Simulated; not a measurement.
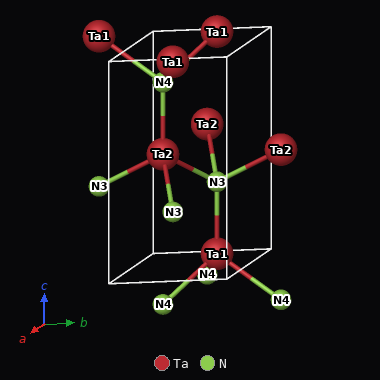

The system is TaN (P6_3mc, No. 186; 4 atoms in the cell); the picture shows the reference structure. The energy is mapped over two homogeneous strains (x along [1 0 0], y along [1 2 0], z along [0 0 1] of the conventional cell). The first coordinate is: strain +e along x and -e along y; the second: strain +e along z and -e/2 along x and y. Nothing is relaxed (fractional coordinates fixed). Grid: 5 × 5 points. Points are written as (first, second). All energies are given in meV/atom relative to the lowest grid point. One point of the grid has a gap on the k-mesh. The calculation used DFT PBE, scalar-relativistic, plane waves, PAW. Settings: cutoff 520 eV, k-mesh 15×15×8 in the order of the run's cell vectors, gaussian smearing 0.15 eV, no spin polarisation.

Its coordinates:

```
CELL_PARAMETERS angstrom
3.15195 0.00000 0.00000
-1.57597 2.72967 0.00000
0.00000 0.00000 6.10263
ATOMIC_POSITIONS crystal
Ta 0.33333 0.66667 0.03049
Ta 0.66667 0.33333 0.53049
N 0.33333 0.66667 0.35451
N 0.66667 0.33333 0.85451
```

The input of one point:

```yaml
crystal:
  lattice:
    - [3.1519469579, 0.0, 0.0]
    - [-1.575973479, 2.7296661369, 0.0]
    - [0.0, 0.0, 6.1026334485]
  atoms:
    - { symbol: Ta, position: [0.3333333333, 0.6666666667, 0.0304880884] }
    - { symbol: Ta, position: [0.6666666667, 0.3333333333, 0.5304880884] }
    - { symbol: "N", position: [0.3333333333, 0.6666666667, 0.3545119116] }
    - { symbol: "N", position: [0.6666666667, 0.3333333333, 0.8545119116] }
basis:
  ecutwfc: 520.0
kpoints:
  mp_grid: { grid: [15, 15, 8] }
hamiltonian:
  xc: pbe
  pseudopotentials: { kind: paw, paw: { folder: soft_1 } }
scf:
  occupations: { method: gaussian, width: 0.15 }
output:
  forces: true
  stress: true
  eigenvalues: true
  write_density: true
  write_potential: true
  elf: true
  volumetric_format: npy
```

Range: strain +e along x and -e along y from −15.0 to 15.0 %; strain +e along z and -e/2 along x and y from −15.0 to 15.0 %.

**What will the energy surface look like?**

The lowest grid point is at (0.0 %, 0.0 %). It is the only kind of minimum in the scanned range. The highest grid point, (−15.0 %, 15.0 %), lies 1223 meV/atom above the lowest. Round the minimum the two coordinates are nearly uncoupled.

```
second ↓, first →  −15.0  −7.5  0.0  7.5  15.0
             15.0   1223   626  437  609  1044
              7.5    748   274  123  270   663
              0.0    477   116    0  116   458
             −7.5    504   248  165  254   543
            −15.0    988   824  768  837  1082
```

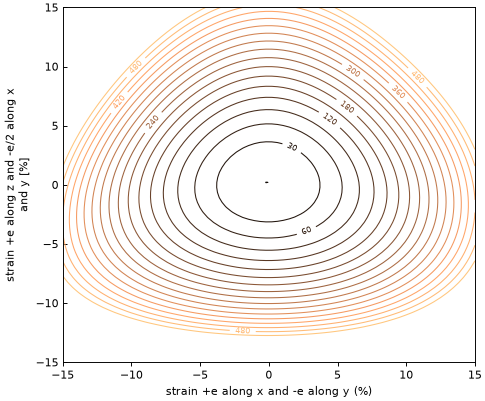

Drawn: contour lines labelled in meV/atom (none above 510). Between grid points the surface is interpolated.

Each point was launched as `dft run input.yaml --threads 2 --pin off --max-ram 4096MiB --backend cpu --events-out ev --progress --plain --runs-dir out`. The whole map (25 points run) took 16 min on 2 threads of Arm Neoverse N1, on a shared host.
